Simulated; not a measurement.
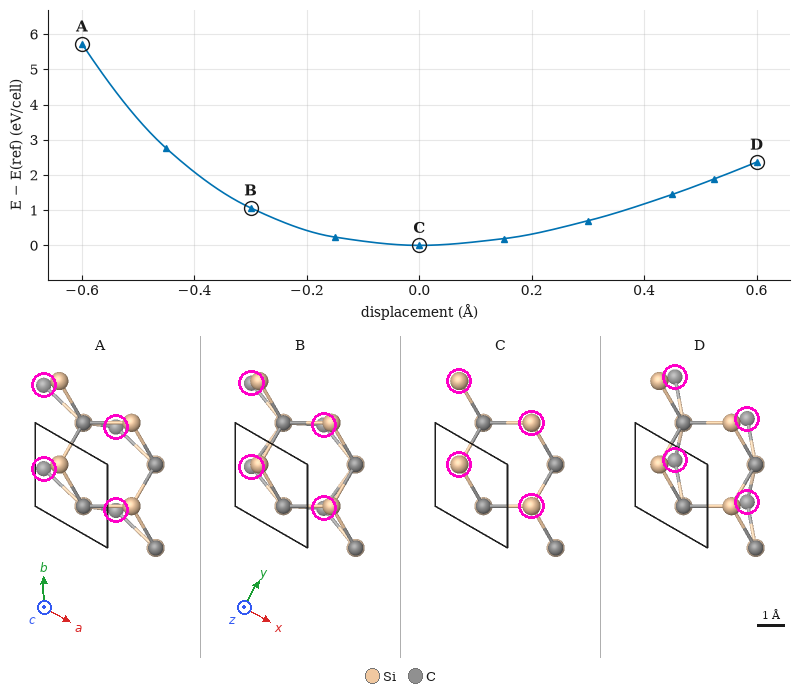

A scan of a crystal of SiC (P6_3mc): a C atom (one in each cell of 4 atoms) is moved along Cartesian [1 1 0], all else fixed. The lettered frames are marked on the plot. Style: ball-and-stick. Shown: the cell of the calculation, repeated 2 × 2 × 1 with one cell outlined, along the c axis. The ringed atoms are those of the scanned coordinate.

The calculation used DFT PBE, scalar-relativistic, plane waves, PAW. (plane-wave cutoff 420 eV; k-point mesh 12 × 12 × 6; occupations gaussian; smearing width 0.05 eV; no spin polarisation). Energies (free energies at the smearing named) are counted from the relaxed crystal.

**Read off the main features of the energy profile.**

The lowest computed point lies at the displacement 0.00 Å (0.00 eV/cell). A fit over the points gives a curvature at zero of about 20 eV/Å². The well is lopsided: at ±0.600 Å the energy is 2.4 times higher on the negative side. At the highest point the shortest interatomic distance is 1.37 Å, against 1.89 Å in the reference. The distortion takes the space group from P6_3mc to P1.

Timing: 10 of the runs behind this (PBE single point; inputs of 4 atoms) took 5.4 to 32 s of wall time each (median 23 s), on one thread of Intel Xeon Platinum 8259CL (Skylake/Cascade Lake). The hosts were shared with other jobs. The program was a development build.
